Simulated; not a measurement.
System: AlNi2.

The calculation's input:

```
crystal:
  lattice:
    - [-1.9874494768, -3.4423634712, 0.0]
    - [1.9874494768, -3.4423634712, 0.0]
    - [0.0, 0.0, 9.812088858]
  atoms:
    - { symbol: Al, position: [0.6666666667, 0.6666666667, 0.0962894317] }
    - { symbol: Al, position: [0.6666666667, 0.6666666667, 0.5962894317] }
    - { symbol: Al, position: [0.3333333333, 0.3333333333, 0.4037105683] }
    - { symbol: Al, position: [0.3333333333, 0.3333333333, 0.9037105683] }
    - { symbol: Ni, position: [0.6666666667, 0.6666666667, 0.3437686339] }
    - { symbol: Ni, position: [0.6666666667, 0.6666666667, 0.8437686339] }
    - { symbol: Ni, position: [0.3333333333, 0.3333333333, 0.1562313661] }
    - { symbol: Ni, position: [0.3333333333, 0.3333333333, 0.6562313661] }
    - { symbol: Ni, position: [0.0, 1.0, 0.25] }
    - { symbol: Ni, position: [0.0, 1.0, 0.75] }
    - { symbol: Ni, position: [0.0, 0.0, 0.5] }
    - { symbol: Ni, position: [0.0, 0.0, 0.0] }
basis:
  ecutwfc: 420
kpoints:
  mp_grid: { grid: [14, 14, 5] }
hamiltonian:
  xc: pbesol
scf:
  occupations: { method: gaussian, width: 0.15 }
output:
  forces: true
  stress: true
  eigenvalues: true
  write_density: true
  write_potential: true
  elf: true
  volumetric_format: npy
```

Run with:

```sh
dft run input.yaml --threads 2 --pin off --max-ram 5120MiB --backend cpu --events-out ev --progress --plain --runs-dir out
```

Space group P-3m1; a cell that goes back to a database of computed crystals (as listed there, or changed since), not necessarily the ambient phase; computed without spin polarisation.

Computed with DFT PBEsol, scalar-relativistic, plane waves, PAW.

**Predict the valence pseudo-density and electron localisation function between the atoms.**

Al–Ni (2.43 Å): ρ is about 0.32 e/Å³ halfway; the ELF is about 0.35 at the midpoint.
Al–Ni (2.48 Å): ρ at the midpoint is about 0.3 e/Å³; the ELF is about 0.40 at the midpoint.

**Does the calculation give a band gap?**

It is metallic or semimetallic at this level of theory: no gap opens.

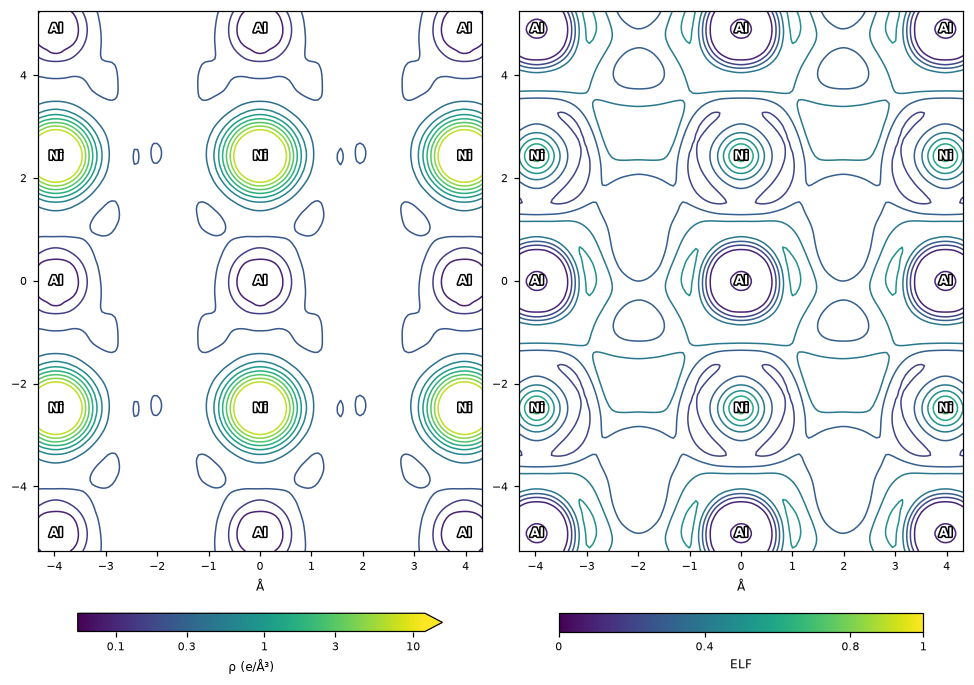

Computed valence pseudo-density and electron localisation function on the (100) plane of the calculation cell, in this order. 

In a PAW calculation such maps are meaningful between the atoms, not at the nuclei.

Cost: a run of the PBEsol single point behind this (12 atoms in its input) took 63 s (wall time) on 2 threads of Arm Neoverse V1, with a peak memory of 1.1 GiB. The host was shared, so the time is rough. The program was a development build.
